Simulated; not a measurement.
## Band-structure calculation, with input and output: Sn3O4 (part 2 of 2)

The same run, continued: Sn3O4 (14 atoms in the cell); DFT r2SCAN, scalar-relativistic, plane waves, PAW, no spin polarisation; cutoff 500 eV, 6×6×6 k-mesh, Gaussian smearing of 0.1 eV. The structure derives from a Materials Project entry.

Geometry of the input (Å; fractional positions):
```
7.1965  0.0000  0.0066
0.0000  5.8454  0.0000
-0.0069  0.0000  6.0986
Sn 0.7990  0.5000  0.2500
Sn 0.2010  0.5000  0.2500
Sn 0.2010  0.5000  0.7500
Sn 0.7990  0.5000  0.7500
Sn 0.5000  0.0000  0.0000
Sn 0.5000  0.0000  0.5000
O  0.7200  0.2740  1.0000
O  0.2800  0.2740  0.5000
O  0.2800  0.7260  -0.0000
O  0.7200  0.7260  0.5000
O  0.2797  0.2738  -0.0000
O  0.7203  0.2738  0.5000
O  0.7203  0.7262  1.0000
O  0.2797  0.7262  0.5000
```

## Output, continued
```
  k-point 1: bands = ["-15.9868", "-15.9608", "-15.8301", "-15.6718", "-15.5708", "-15.4458", "-15.4291", "-15.4168", "-15.4065", "-15.2846", "-15.2793", "-15.2625", "-15.2477", "-15.2088", "-15.1893", "-15.1829", "-15.1603", "-15.1332", "-15.0739", "-15.0499", "-14.8582", "-14.8264", "-14.8015", "-14.6736", "-14.6644", "-14.6620", "-14.6592", "-14.5538", "-14.5499", "-14.5313", "-12.8762", "-12.6366", "-12.3616", "-12.2828", "-12.0312", "-11.5948", "-10.9787", "-10.6195", "-2.5716", "-1.5365", "-0.5208", "-0.4740", "-0.2853", "0.8951", "1.1033", "1.6776", "1.9387", "1.9448", "1.9697", "2.9346", "3.1343", "3.1476", "3.3335", "3.5185", "3.6037", "4.2047", "4.3001", "4.3227", "4.3346", "4.4434", "4.6988", "4.9521", "5.0542", "5.2229", "5.5721", "6.8784", "7.8922", "8.0802", "9.9107", "10.0026", "10.0801", "10.7553", "11.4169", "12.7587", "12.9477", "13.1591", "13.4794", "13.4913", "14.3285", "14.4329", "14.4629", "14.5883", "14.9484", "15.1939", "15.8176", "16.2579", "16.3754", "16.5671", "17.1220", "17.2966", "18.0016", "18.2522", "18.5563", "18.6378", "18.7199", "18.8203", "19.4362", "19.9081", "20.4147", "20.5611", "21.2435"]
  k-point 2: bands = ["-15.8837", "-15.8546", "-15.7502", "-15.5883", "-15.5797", "-15.5588", "-15.5346", "-15.4384", "-15.3995", "-15.3086", "-15.2895", "-15.2856", "-15.2502", "-15.2071", "-15.2013", "-15.1900", "-15.1624", "-15.1598", "-15.1353", "-15.1183", "-14.8369", "-14.8080", "-14.7633", "-14.6709", "-14.6647", "-14.6414", "-14.6365", "-14.5926", "-14.5776", "-14.5734", "-12.7770", "-12.5658", "-12.4815", "-12.3624", "-11.7927", "-11.3799", "-11.1902", "-10.8199", "-2.3373", "-1.6276", "-0.4172", "-0.2929", "-0.2378", "0.7277", "1.1045", "2.0306", "2.0380", "2.0798", "2.3703", "2.3910", "2.7977", "2.8309", "3.3938", "3.5092", "3.6881", "3.7250", "4.0715", "4.1429", "4.2182", "4.3074", "4.7512", "4.8971", "5.0887", "5.1854", "5.4903", "6.6240", "8.5982", "9.6465", "9.8313", "10.2428", "10.7316", "10.8860", "11.7837", "12.3162", "12.7301", "13.0636", "13.2057", "13.5411", "13.8514", "13.8618", "14.0922", "14.3529", "14.4187", "14.6444", "15.1468", "16.4100", "16.6971", "16.7424", "17.2774", "17.6570", "18.4165", "18.4654", "18.4829", "18.6775", "18.9934", "19.2290", "19.6501", "19.7318", "20.9562", "21.0074", "21.0542"]
  k-point 79: bands = ["-15.7079", "-15.7079", "-15.6959", "-15.6959", "-15.6681", "-15.6681", "-15.4827", "-15.4827", "-15.3608", "-15.3608", "-15.2914", "-15.2914", "-15.2089", "-15.2089", "-15.2009", "-15.2009", "-15.1992", "-15.1992", "-15.1486", "-15.1486", "-14.8933", "-14.8933", "-14.6675", "-14.6675", "-14.6459", "-14.6459", "-14.6105", "-14.6105", "-14.6050", "-14.6050", "-12.5130", "-12.5130", "-12.2174", "-12.2174", "-11.5483", "-11.5483", "-11.4724", "-11.4724", "-1.0021", "-1.0021", "-0.1868", "-0.1868", "-0.1331", "-0.1331", "1.5066", "1.5066", "1.9880", "1.9880", "2.3659", "2.3659", "2.5606", "2.5606", "3.0972", "3.0972", "3.2368", "3.2368", "3.2542", "3.2542", "4.3505", "4.3505", "4.4873", "4.4873", "5.6859", "5.6859", "6.6688", "6.6688", "9.2417", "9.2417", "11.3330", "11.3330", "11.7143", "11.7143", "11.8220", "11.8220", "12.0972", "12.0972", "12.6779", "12.6779", "13.3468", "13.3468", "13.8581", "13.8581", "15.4996", "15.4996", "16.6538", "16.6538", "17.5284", "17.5284", "17.7191", "17.7191", "18.2117", "18.2117", "18.5204", "18.5204", "18.5282", "18.5282", "20.4173", "20.4173", "20.4767", "20.4767", "20.6557"]
--- Löwdin populations: 14 sites ---
  site symbol       q [e]
     0     Sn     12.6814
     1     Sn     12.6814
     2     Sn     12.6814
     3     Sn     12.6814
     4     Sn     12.9959
     5     Sn     12.9959
     6      O      6.8218
     7      O      6.8218
     8      O      6.8218
     9      O      6.8218
    10      O      6.8219
    11      O      6.8219
    12      O      6.8219
    13      O      6.8219
  spilling = 0.005363 (of n_electrons = 132.000000)
```

## File populations.tsv
```
# site	symbol	l	j	q
# orbitals = lowdin
# n_electrons = 132.000000
# spilling = 0.005363
0	Sn	0_5S	-	1.099000
0	Sn	1_5P	-	1.591671
0	Sn	2_4D	-	9.990742
1	Sn	0_5S	-	1.099000
1	Sn	1_5P	-	1.591671
1	Sn	2_4D	-	9.990742
2	Sn	0_5S	-	1.099000
2	Sn	1_5P	-	1.591671
2	Sn	2_4D	-	9.990742
3	Sn	0_5S	-	1.099000
3	Sn	1_5P	-	1.591671
3	Sn	2_4D	-	9.990742
4	Sn	0_5S	-	1.310343
4	Sn	1_5P	-	1.690705
4	Sn	2_4D	-	9.994824
5	Sn	0_5S	-	1.310343
5	Sn	1_5P	-	1.690705
5	Sn	2_4D	-	9.994824
6	O	0_2S	-	1.780247
6	O	1_2P	-	5.041556
7	O	0_2S	-	1.780247
7	O	1_2P	-	5.041556
8	O	0_2S	-	1.780247
8	O	1_2P	-	5.041556
9	O	0_2S	-	1.780247
9	O	1_2P	-	5.041556
10	O	0_2S	-	1.780374
10	O	1_2P	-	5.041485
11	O	0_2S	-	1.780374
11	O	1_2P	-	5.041485
12	O	0_2S	-	1.780374
12	O	1_2P	-	5.041485
13	O	0_2S	-	1.780374
13	O	1_2P	-	5.041485
```

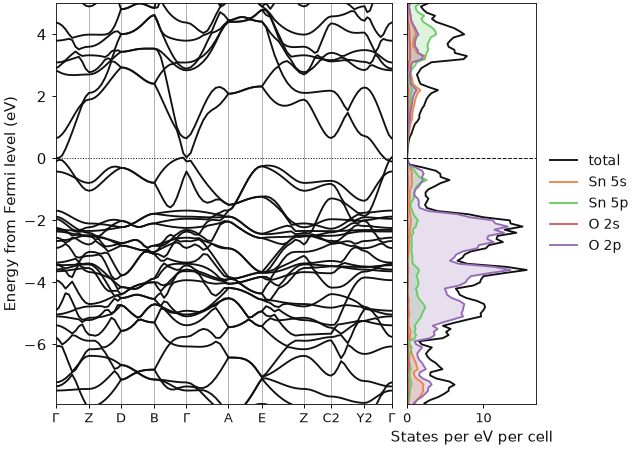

*Band structure along Γ–Z–D–B–Γ–A–E–Z–C2–Y2–Γ and density of states (projected on Löwdin-orthogonalised atomic shells), with energies from the Fermi level.*

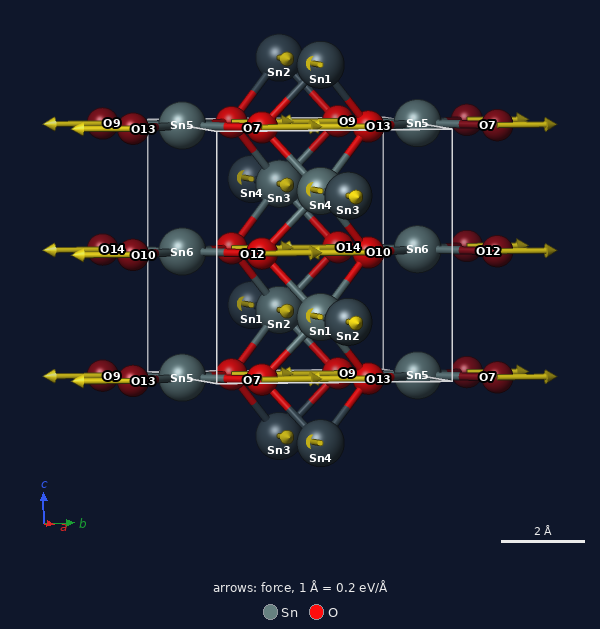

*Forces on the atoms as yellow arrows (ball-and-stick view of the cell of the calculation, seen at an oblique angle; neighbours outside the cell are drawn fainter; atoms are numbered from 1 in the order of the input).*

The largest act on all 8 O atoms (0.31 eV/Å); Sn1, Sn2, Sn3, Sn4 (0.22 eV/Å). The geometry is not a stationary point of this energy.

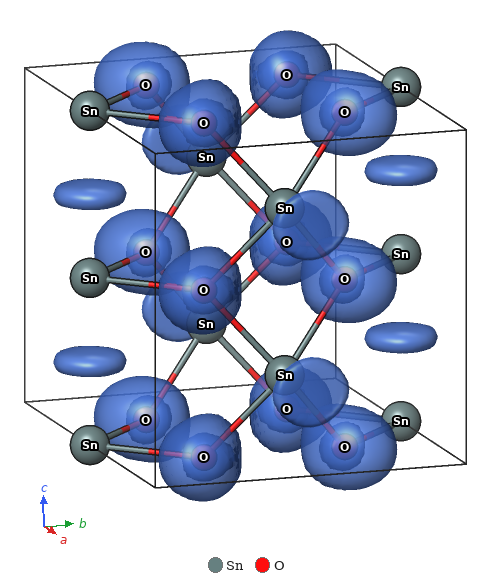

*Isosurface of the ELF at 0.75 (blue), seen slightly off an axis. Only the valence region is drawn (cores and ρ < 0.01 e/Å³ removed). Sticks mark near contacts. The outline is the calculation cell.*

Values along some short contacts: Sn–O (2.10 Å): the ELF is about 0.25 at the midpoint. Sn–Sn (2.89 Å): the ELF peaks at about 0.80 between the atoms, as expected for localised, shared-pair bonding. In a PAW calculation such maps are meaningful between the atoms, not at the nuclei.

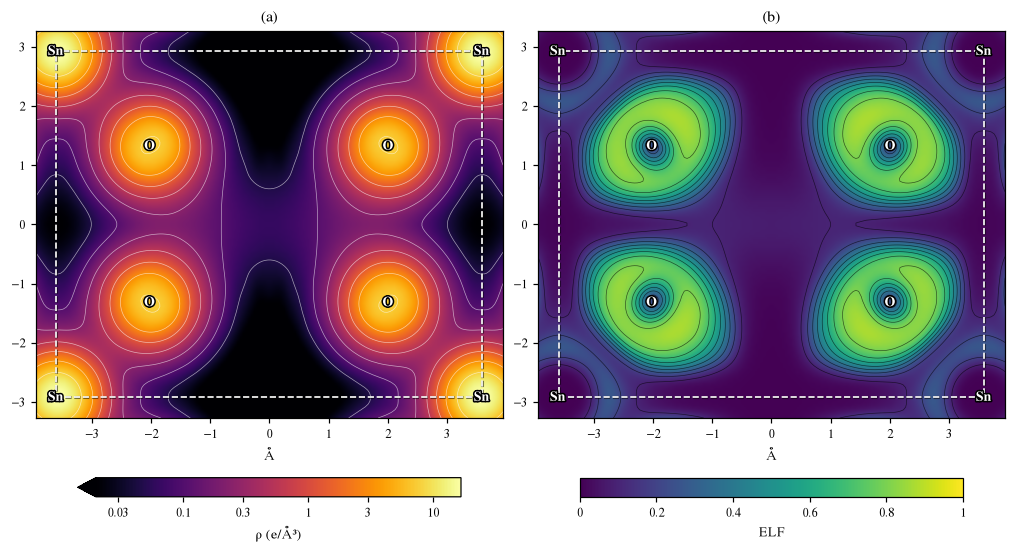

*(a) valence charge density (pseudo); (b) ELF on the (001) plane of the calculation cell.*

The plane passes through Sn and O nuclei. Sn–O (2.25 Å): the density is about 0.43 e/Å³ at the midpoint; the ELF peaks at about 0.85 in the valence shell of O, 0.6 Å from its nucleus, and drops to about 0.15 between the two atoms. Away from the nuclei the density in this plane falls to 0.002 e/Å³ at its lowest.

## Summary

| quantity | value |
| --- | --- |
| outcome | converged |
| space group (tolerance 0.01 Å) | Pmmm (47) |
| electrons treated | 132 |
| free energy | −40777.4292 eV |
| Fermi energy | 6.921 eV |
| gap on the k-point mesh | 0.07 eV |
| pressure | −4.60 GPa |
| largest force (length of the vector) | 0.307 eV/Å |
| hardware | 4 threads of Arm Neoverse V1, 24 GiB of memory available, shared host |
| wall time | 5.2 min (CPU time 21 min) |
| peak memory | 4.2 GiB |
